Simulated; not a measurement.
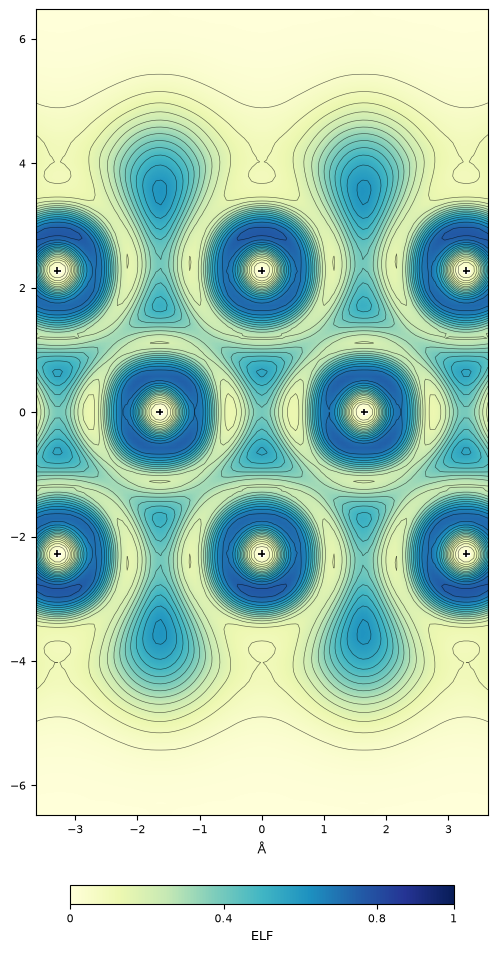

The ELF on a plane through atoms (crosses mark nuclei in the plane).

These are results of an electronic-structure code, DFT PBE+D3(BJ), scalar-relativistic, plane waves, PAW, not measurements.

Candidates:
A. Ta (slab), a = 5.69 Å, b = 5.69 Å, c = 21.65 Å, α = 90.00°, β = 90.00°, γ = 109.47°. 
B. Ta12HN (slab), a = 5.69 Å, b = 5.69 Å, c = 24.65 Å, α = 90.00°, β = 90.00°, γ = 109.47°. 
C. Te2W (slab), a = 3.45 Å, b = 6.26 Å, c = 34.39 Å, α = 90.00°, β = 90.00°, γ = 90.00°. 

### Which candidate gave the map?

Candidate A: Ta on the (11̄0) plane of the calculation cell, a cut from vacuum to vacuum, which holds Ta. Ta–Ta (2.81 Å): the ELF is about 0.30 at the midpoint.

Time and hardware: 3 timed runs behind this (inputs of 6 to 14 atoms) took 2.1 to 5.4 min of wall time each, on 4 threads of various Intel Xeon processors. The hosts were shared, and the program was a development build.
